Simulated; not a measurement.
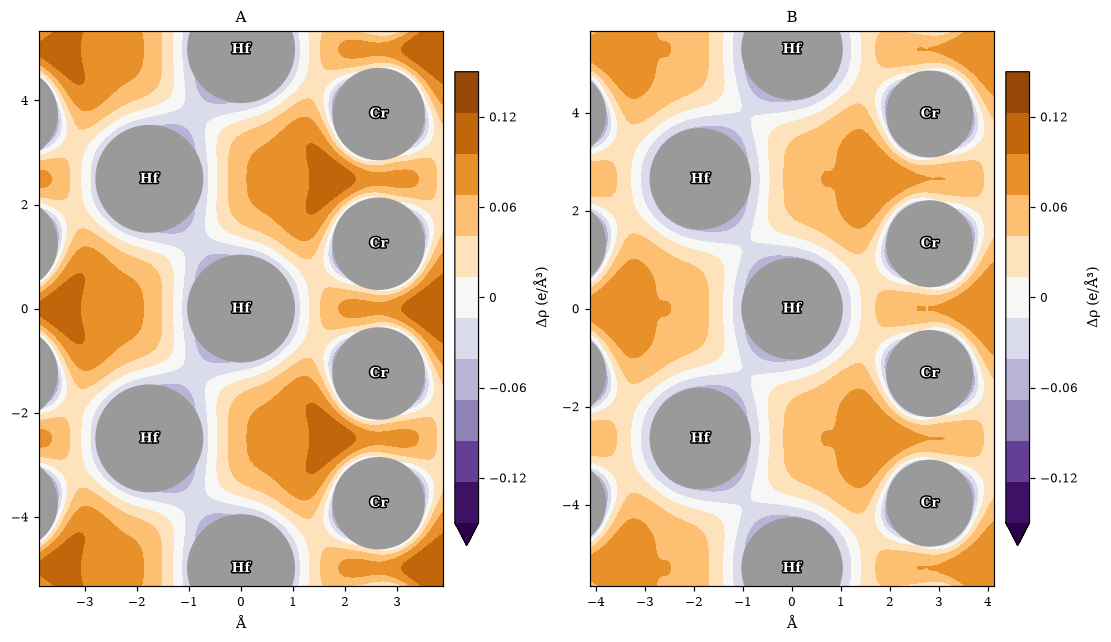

HfCr2: deformation density on the (011) plane of the conventional cell at two volumes, with the same fractional coordinates and one colour scale. Grey discs cover the cores.

Space group Fd-3m; computed without spin polarisation. The cell comes from a database of computed structures, not from a measurement.

Method: DFT PBEsol, scalar-relativistic, plane waves, PAW.

Q: Which panel is the larger cell, by how much, and what changes?

A: B is the larger cell: B has 120 % of the volume of A. From A to B, Cr–Cr goes from 2.49 to 2.65 Å, and Δρ at its midpoint from +0.08 to +0.07 e/Å³. From A to B, Cr–Hf goes from 2.92 to 3.11 Å, and Δρ at its midpoint from +0.024 to +0.022 e/Å³. The pressure is −4 GPa in A and −28 GPa in B. The rearranged charge is 0.38 e an atom in A and 0.40 e in B.

Run times: 32 s (base cell) and 32 s (scaled cell), on 2 threads of Arm Neoverse N1 (shared host).
